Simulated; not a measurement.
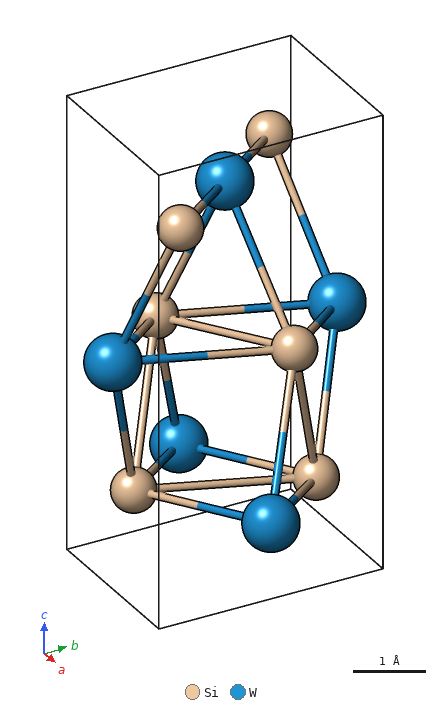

Drawn in the ball-and-stick manner and seen slightly off an axis. The edges of the conventional unit cell are marked.

The cell is given by a = 4.576 Å, b = 4.576 Å, c = 6.603 Å, α = 90.00°, β = 90.00°, γ = 120.00°.

### Work out the formula from the picture.

Si2W. The cell holds 6 Si, 3 W, counting shared atoms by their share.

### What is the Hermann-Mauguin symbol of the space group?

P6_222 (No. 180), with Si on 6j and W on 3d.

Its origin is a structure listed in the Materials Project. Earlier steps of the study, as a rule a relaxation of our own, may have changed the cell and positions, so they can lie some per cent off the listed ones. It was run through an electronic-structure code as a DFT input.

The PBEsol single point behind this (18 atoms in its input) took 7.6 s of wall time on 2 threads of AMD EPYC 9R45 (Zen 5), with a peak memory of 0.83 GiB. The host was shared, and the program was a development build.
